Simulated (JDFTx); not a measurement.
# Run report: CsBr, band-structure run

- system: CsBr (Pm-3m, 2 atoms in the cell)
- method: Kohn-Sham DFT of a periodic cell, PBE, spin-orbit coupling, PseudoDojo-FR-PBE-0.4-standard, no spin polarisation (JDFTx 1.7.0 (patched build))

The structure derives from a Materials Project entry.

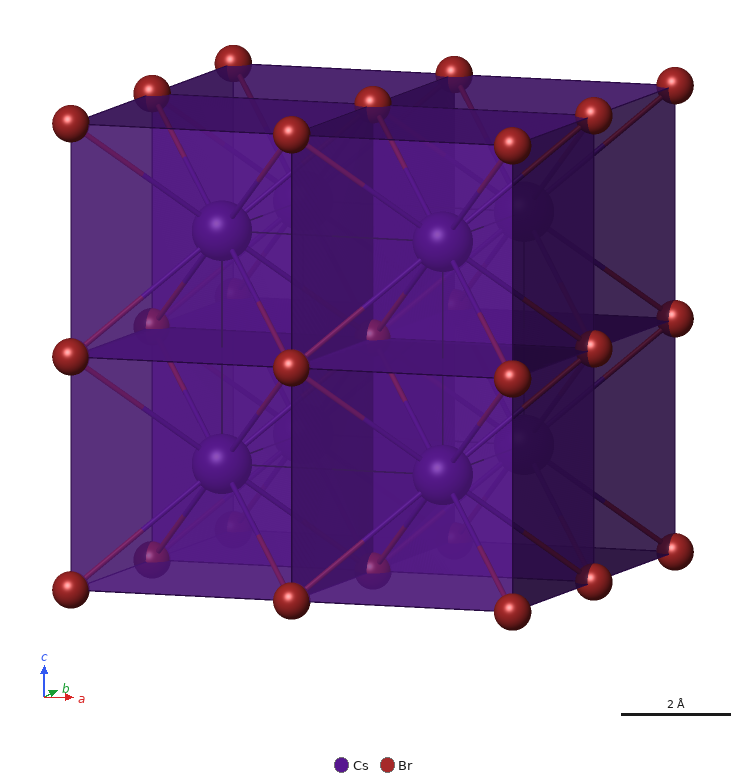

Fig. 1: The structure (polyhedral view of the cell of the calculation, seen slightly off an axis; polyhedra are completed across the faces of the cell).

**Input**
```
lattice \
    8.1742413144     0.0000000000     0.0000000000 \
    0.0000000000     8.1742413144     0.0000000000 \
    0.0000000000     0.0000000000     8.1742413144
coords-type Lattice
ion Cs     0.0000000000     0.0000000000     0.0000000000 1
ion Br     0.5000000000     0.5000000000     0.5000000000 1

ion-species pseudo/Cs.upf
ion-species pseudo/Br.upf
elec-cutoff 25 200
elec-ex-corr gga-PBE
elec-smearing Fermi 0.0018374661
elec-n-bands 28
spintype spin-orbit
electronic-minimize nIterations 30 energyDiffThreshold 1e-06
davidson-band-ratio 1.3
forces-output-coords Cartesian
include path.kpoints
symmetries none
fix-electron-density run.$VAR

dump-name bands.$VAR
dump End Ecomponents EigStats BandEigs Kpoints Forces
```

**File path.kpoints**
```
kpoint +0.0000000000 +0.0000000000 +0.0000000000 0.020000000000
kpoint +0.0000000000 +0.0833333333 +0.0000000000 0.020000000000
kpoint +0.0000000000 +0.1666666667 +0.0000000000 0.020000000000
kpoint +0.0000000000 +0.2500000000 +0.0000000000 0.020000000000
kpoint +0.0000000000 +0.3333333333 +0.0000000000 0.020000000000
kpoint +0.0000000000 +0.4166666667 +0.0000000000 0.020000000000
kpoint +0.0000000000 +0.5000000000 +0.0000000000 0.020000000000
kpoint +0.0833333333 +0.5000000000 +0.0000000000 0.020000000000
kpoint +0.1666666667 +0.5000000000 +0.0000000000 0.020000000000
kpoint +0.2500000000 +0.5000000000 +0.0000000000 0.020000000000
kpoint +0.3333333333 +0.5000000000 +0.0000000000 0.020000000000
kpoint +0.4166666667 +0.5000000000 +0.0000000000 0.020000000000
kpoint +0.5000000000 +0.5000000000 +0.0000000000 0.020000000000
kpoint +0.4444444444 +0.4444444444 +0.0000000000 0.020000000000
kpoint +0.3888888889 +0.3888888889 +0.0000000000 0.020000000000
kpoint +0.3333333333 +0.3333333333 +0.0000000000 0.020000000000
kpoint +0.2777777778 +0.2777777778 +0.0000000000 0.020000000000
kpoint +0.2222222222 +0.2222222222 +0.0000000000 0.020000000000
kpoint +0.1666666667 +0.1666666667 +0.0000000000 0.020000000000
kpoint +0.1111111111 +0.1111111111 +0.0000000000 0.020000000000
kpoint +0.0555555556 +0.0555555556 +0.0000000000 0.020000000000
kpoint +0.0000000000 +0.0000000000 +0.0000000000 0.020000000000
kpoint +0.0454545455 +0.0454545455 +0.0454545455 0.020000000000
kpoint +0.0909090909 +0.0909090909 +0.0909090909 0.020000000000
kpoint +0.1363636364 +0.1363636364 +0.1363636364 0.020000000000
kpoint +0.1818181818 +0.1818181818 +0.1818181818 0.020000000000
kpoint +0.2272727273 +0.2272727273 +0.2272727273 0.020000000000
kpoint +0.2727272727 +0.2727272727 +0.2727272727 0.020000000000
kpoint +0.3181818182 +0.3181818182 +0.3181818182 0.020000000000
kpoint +0.3636363636 +0.3636363636 +0.3636363636 0.020000000000
kpoint +0.4090909091 +0.4090909091 +0.4090909091 0.020000000000
kpoint +0.4545454545 +0.4545454545 +0.4545454545 0.020000000000
kpoint +0.5000000000 +0.5000000000 +0.5000000000 0.020000000000
kpoint +0.4500000000 +0.5000000000 +0.4500000000 0.020000000000
kpoint +0.4000000000 +0.5000000000 +0.4000000000 0.020000000000
kpoint +0.3500000000 +0.5000000000 +0.3500000000 0.020000000000
kpoint +0.3000000000 +0.5000000000 +0.3000000000 0.020000000000
kpoint +0.2500000000 +0.5000000000 +0.2500000000 0.020000000000
kpoint +0.2000000000 +0.5000000000 +0.2000000000 0.020000000000
kpoint +0.1500000000 +0.5000000000 +0.1500000000 0.020000000000
kpoint +0.1000000000 +0.5000000000 +0.1000000000 0.020000000000
kpoint +0.0500000000 +0.5000000000 +0.0500000000 0.020000000000
kpoint +0.0000000000 +0.5000000000 +0.0000000000 0.020000000000
kpoint +0.5000000000 +0.5000000000 +0.0000000000 0.020000000000
kpoint +0.5000000000 +0.5000000000 +0.0833333333 0.020000000000
kpoint +0.5000000000 +0.5000000000 +0.1666666667 0.020000000000
kpoint +0.5000000000 +0.5000000000 +0.2500000000 0.020000000000
kpoint +0.5000000000 +0.5000000000 +0.3333333333 0.020000000000
kpoint +0.5000000000 +0.5000000000 +0.4166666667 0.020000000000
kpoint +0.5000000000 +0.5000000000 +0.5000000000 0.020000000000
```

Machine: 2 threads of Arm Neoverse V2, 24 GiB of memory available, shared host.

Launch command:
```bash
jdftx -c 2 -i bands.in -o bands.out
```

**What the program printed**
```
*************** JDFTx 1.7.0 (patched build) ***************

Input parsed successfully to the following command list (including defaults):

basis kpoint-dependent
coords-type Lattice
core-overlap-check vector
coulomb-interaction Periodic
davidson-band-ratio 1.3
dump End Forces BandEigs EigStats Ecomponents Kpoints
dump-name bands.$VAR
elec-cutoff 25 200
elec-eigen-algo Davidson
elec-ex-corr gga-PBE
elec-n-bands 28 1
elec-smearing Fermi 0.00183747
electronic-minimize  \
	dirUpdateScheme      FletcherReeves \
	linminMethod         DirUpdateRecommended \
	nIterations          30 \
	history              15 \
	knormThreshold       0 \
	maxThreshold         no \
	energyDiffThreshold  1e-06 \
	nEnergyDiff          2 \
	convergeAll          no \
	alphaTstart          1 \
	alphaTmin            1e-10 \
	updateTestStepSize   yes \
	alphaTreduceFactor   0.1 \
	alphaTincreaseFactor 3 \
	nAlphaAdjustMax      3 \
	wolfeEnergy          0.0001 \
	wolfeGradient        0.9 \
	abortOnFailedStep    no \
	fdTest               no
exchange-regularization WignerSeitzTruncated
fix-electron-density run.$VAR
fluid None
fluid-ex-corr lda-TF lda-PZ
fluid-gummel-loop 10 1.000000e-05
fluid-minimize  \
	dirUpdateScheme      PolakRibiere \
	linminMethod         DirUpdateRecommended \
	nIterations          100 \
	history              15 \
	knormThreshold       0 \
	maxThreshold         no \
	energyDiffThreshold  0 \
	nEnergyDiff          2 \
	convergeAll          no \
	alphaTstart          1 \
	alphaTmin            1e-10 \
	updateTestStepSize   yes \
	alphaTreduceFactor   0.1 \
	alphaTincreaseFactor 3 \
	nAlphaAdjustMax      3 \
	wolfeEnergy          0.0001 \
	wolfeGradient        0.9 \
	abortOnFailedStep    no \
	fdTest               no
fluid-solvent H2O 55.338 ScalarEOS \
	epsBulk 78.4 \
	pMol 0.92466 \
	epsInf 1.77 \
	Pvap 1.06736e-10 \
	sigmaBulk 4.62e-05 \
	Rvdw 2.61727 \
	Res 1.42 \
	tauNuc 343133 \
	poleEl 15 7 1
forces-output-coords Cartesian
ion Cs   0.000000000000000   0.000000000000000   0.000000000000000 1
ion Br   0.500000000000000   0.500000000000000   0.500000000000000 1
ion-species pseudo/Cs.upf
ion-species pseudo/Br.upf
ion-width 0
ionic-minimize  \
	dirUpdateScheme      L-BFGS \
	linminMethod         DirUpdateRecommended \
	nIterations          0 \
	history              15 \
	knormThreshold       0.0001 \
	maxThreshold         no \
	energyDiffThreshold  1e-06 \
	nEnergyDiff          2 \
	convergeAll          no \
	alphaTstart          1 \
	alphaTmin            1e-10 \
	updateTestStepSize   yes \
	alphaTreduceFactor   0.1 \
	alphaTincreaseFactor 3 \
	nAlphaAdjustMax      3 \
	wolfeEnergy          0.0001 \
	wolfeGradient        0.9 \
	abortOnFailedStep    no \
	fdTest               no
kpoint   0.000000000000   0.000000000000   0.000000000000  0.02000000000000
kpoint   0.000000000000   0.083333333300   0.000000000000  0.02000000000000
kpoint   0.000000000000   0.166666666700   0.000000000000  0.02000000000000
kpoint   0.000000000000   0.250000000000   0.000000000000  0.02000000000000
kpoint   0.000000000000   0.333333333300   0.000000000000  0.02000000000000
kpoint   0.000000000000   0.416666666700   0.000000000000  0.02000000000000
kpoint   0.000000000000   0.500000000000   0.000000000000  0.02000000000000
kpoint   0.083333333300   0.500000000000   0.000000000000  0.02000000000000
kpoint   0.166666666700   0.500000000000   0.000000000000  0.02000000000000
kpoint   0.250000000000   0.500000000000   0.000000000000  0.02000000000000
kpoint   0.333333333300   0.500000000000   0.000000000000  0.02000000000000
kpoint   0.416666666700   0.500000000000   0.000000000000  0.02000000000000
kpoint   0.500000000000   0.500000000000   0.000000000000  0.02000000000000
kpoint   0.444444444400   0.444444444400   0.000000000000  0.02000000000000
kpoint   0.388888888900   0.388888888900   0.000000000000  0.02000000000000
kpoint   0.333333333300   0.333333333300   0.000000000000  0.02000000000000
kpoint   0.277777777800   0.277777777800   0.000000000000  0.02000000000000
kpoint   0.222222222200   0.222222222200   0.000000000000  0.02000000000000
kpoint   0.166666666700   0.166666666700   0.000000000000  0.02000000000000
kpoint   0.111111111100   0.111111111100   0.000000000000  0.02000000000000
kpoint   0.055555555600   0.055555555600   0.000000000000  0.02000000000000
kpoint   0.000000000000   0.000000000000   0.000000000000  0.02000000000000
kpoint   0.045454545500   0.045454545500   0.045454545500  0.02000000000000
kpoint   0.090909090900   0.090909090900   0.090909090900  0.02000000000000
kpoint   0.136363636400   0.136363636400   0.136363636400  0.02000000000000
kpoint   0.181818181800   0.181818181800   0.181818181800  0.02000000000000
kpoint   0.227272727300   0.227272727300   0.227272727300  0.02000000000000
kpoint   0.272727272700   0.272727272700   0.272727272700  0.02000000000000
kpoint   0.318181818200   0.318181818200   0.318181818200  0.02000000000000
kpoint   0.363636363600   0.363636363600   0.363636363600  0.02000000000000
kpoint   0.409090909100   0.409090909100   0.409090909100  0.02000000000000
kpoint   0.454545454500   0.454545454500   0.454545454500  0.02000000000000
kpoint   0.500000000000   0.500000000000   0.500000000000  0.02000000000000
kpoint   0.450000000000   0.500000000000   0.450000000000  0.02000000000000
kpoint   0.400000000000   0.500000000000   0.400000000000  0.02000000000000
kpoint   0.350000000000   0.500000000000   0.350000000000  0.02000000000000
kpoint   0.300000000000   0.500000000000   0.300000000000  0.02000000000000
kpoint   0.250000000000   0.500000000000   0.250000000000  0.02000000000000
kpoint   0.200000000000   0.500000000000   0.200000000000  0.02000000000000
kpoint   0.150000000000   0.500000000000   0.150000000000  0.02000000000000
kpoint   0.100000000000   0.500000000000   0.100000000000  0.02000000000000
kpoint   0.050000000000   0.500000000000   0.050000000000  0.02000000000000
kpoint   0.000000000000   0.500000000000   0.000000000000  0.02000000000000
kpoint   0.500000000000   0.500000000000   0.000000000000  0.02000000000000
kpoint   0.500000000000   0.500000000000   0.083333333300  0.02000000000000
kpoint   0.500000000000   0.500000000000   0.166666666700  0.02000000000000
kpoint   0.500000000000   0.500000000000   0.250000000000  0.02000000000000
kpoint   0.500000000000   0.500000000000   0.333333333300  0.02000000000000
kpoint   0.500000000000   0.500000000000   0.416666666700  0.02000000000000
kpoint   0.500000000000   0.500000000000   0.500000000000  0.02000000000000
kpoint-folding 1 1 1
latt-move-scale 1 1 1
latt-scale 1 1 1
lattice  \
	   8.174241314400000    0.000000000000000    0.000000000000000  \
	   0.000000000000000    8.174241314400000    0.000000000000000  \
	   0.000000000000000    0.000000000000000    8.174241314400000
lattice-minimize  \
	dirUpdateScheme      L-BFGS \
	linminMethod         DirUpdateRecommended \
	nIterations          0 \
	history              15 \
	knormThreshold       0 \
	maxThreshold         no \
	energyDiffThreshold  1e-06 \
	nEnergyDiff          2 \
	convergeAll          no \
	alphaTstart          1 \
	alphaTmin            1e-10 \
	updateTestStepSize   yes \
	alphaTreduceFactor   0.1 \
	alphaTincreaseFactor 3 \
	nAlphaAdjustMax      3 \
	wolfeEnergy          0.0001 \
	wolfeGradient        0.9 \
	abortOnFailedStep    no \
	fdTest               no
lcao-params -1 1e-06 0.00183747
pcm-variant GLSSA13
perturb-minimize  \
	nIterations            0 \
	algorithm              MINRES \
	residualTol            0.0001 \
	residualDiffThreshold  0.0001 \
	CGBypass               no \
	recomputeResidual      no
spintype spin-orbit
subspace-rotation-factor 1 yes
symmetries none
symmetry-threshold 0.0001

Applied RMS atom displacement 0 bohrs to make symmetries exact.

---------- Initializing the Grid ----------
R =
[      8.17424            0            0  ]
[            0      8.17424            0  ]
[            0            0      8.17424  ]
unit cell volume = 546.188
G =
[   0.768657          0          0  ]
[          0   0.768657          0  ]
[          0          0   0.768657  ]
Minimum fftbox size, Smin = [  56  56  56  ]
Chosen fftbox size, S = [  56  56  56  ]

---------- Initializing tighter grid for wavefunction operations ----------
R =
[      8.17424            0            0  ]
[            0      8.17424            0  ]
[            0            0      8.17424  ]
unit cell volume = 546.188
G =
[   0.768657          0          0  ]
[          0   0.768657          0  ]
[          0          0   0.768657  ]
Minimum fftbox size, Smin = [  40  40  40  ]
Chosen fftbox size, S = [  40  40  40  ]

---------- Exchange Correlation functional ----------
Initalized PBE GGA exchange.
Initalized PBE GGA correlation.

---------- Setting up pseudopotentials ----------
Width of ionic core gaussian charges (only for fluid interactions / plotting) set to 0

Reading pseudopotential file 'pseudo/Cs.upf':
  'Cs' pseudopotential, 'PBE' functional
  Generated using ONCVPSP code by D. R. Hamann
  9 valence electrons, 4 orbitals, 14 projectors, 1001 radial grid points, with lMax = 3
    5S    l: 0   occupation:  2.0   eigenvalue: -0.981113
    5P    l: 1   occupation:  4.0   eigenvalue: -0.478201
    5P    l: 1   occupation:  2.0   eigenvalue: -0.538071
    6S    l: 0   occupation:  1.0   eigenvalue: -0.076663
  WARNING: large normalization error in atomic orbital 2s (integral: 0.961938).
  Core radius for overlap checks: 2.03 bohrs.

Reading pseudopotential file 'pseudo/Br.upf':
  'Br' pseudopotential, 'PBE' functional
  Generated using ONCVPSP code by D. R. Hamann
  7 valence electrons, 3 orbitals, 10 projectors, 1001 radial grid points, with lMax = 2
    4S    l: 0   occupation:  2.0   eigenvalue: -0.739689
    4P    l: 1   occupation:  3.3   eigenvalue: -0.282922
    4P    l: 1   occupation:  1.7   eigenvalue: -0.301141
  Core radius for overlap checks: 1.89 bohrs.

Initialized 2 species with 2 total atoms.

Folded 50 k-points by 1x1x1 to 50 k-points.

---------- Setting up k-points, bands, fillings ----------
No reducable k-points.
Computing the number of bands and number of electrons
Calculating initial fillings.
nElectrons:  16.000000   nBands: 28   nStates: 50

----- Setting up reduced wavefunction bases (one per k-point) -----
average nbasis = 3254.840 , ideal nbasis = 3260.967

---------- Setting up ewald sum ----------
Optimum gaussian width for ewald sums = 2.905266 bohr.
Real space sum over 1331 unit cells with max indices [  5  5  5  ]
Reciprocal space sum over 2197 terms with max indices [  6  6  6  ]

---------- Allocating electronic variables ----------
Reading n from file 'run.n' ... done
Initializing wave functions:  linear combination of atomic orbitals
Note: number of bands (28) exceeds available atomic orbitals (18)

----------- Band structure minimization -------------
Minimization will be done independently for each quantum number.

---- Minimization of quantum number:     0  [ +0.0000000 +0.0000000 +0.0000000 ]  0.020000000 ----
BandDavidson: Iter:   0  Eband: +0.100830185760311
BandDavidson: Iter:   1  Eband: +0.065065923708181  dEband: -3.576426e-02
BandDavidson: Iter:   2  Eband: +0.054151145089731  dEband: -1.091478e-02
BandDavidson: Iter:   3  Eband: +0.049729953082567  dEband: -4.421192e-03
[... 1102 lines of inner loops ...]
BandDavidson: Iter:  15  Eband: +0.053984170554802  dEband: -1.003675e-06
BandDavidson: Iter:  16  Eband: +0.053983356614091  dEband: -8.139407e-07
BandDavidson: Converged (dEband<1.000000e-06)
	FillingsUpdate:  mu: +0.220526459  nElectrons: 16.000000

Dumping 'bands.eigStats' ...
	eMin: -0.619849 at state 21 ( [ +0.000000 +0.000000 +0.000000 ] spin 0 )
	HOMO: +0.113105 at state 0 ( [ +0.000000 +0.000000 +0.000000 ] spin 0 )
	mu  : +0.220526
	LUMO: +0.269280 at state 0 ( [ +0.000000 +0.000000 +0.000000 ] spin 0 )
	eMax: +0.508101 at state 43 ( [ +0.500000 +0.500000 +0.000000 ] spin 0 )
	HOMO-LUMO gap: +0.156176
	Optical gap  : +0.156176 at state 0 ( [ +0.000000 +0.000000 +0.000000 ] spin 0 )
Done!
```

**Results in brief**

| quantity | value |
| --- | --- |
| outcome | converged |
| space group (tolerance 0.01 Å) | Pm-3m (221) |
| electrons treated | 16 |
| gap on the band path | 4.25 eV |
| wall time | 83 s (CPU time 2.5 min) |
| peak memory | 0.21 GiB |

Notes on the run: WARNING: large normalization error in atomic orbital 2s (integral: 0.961938).
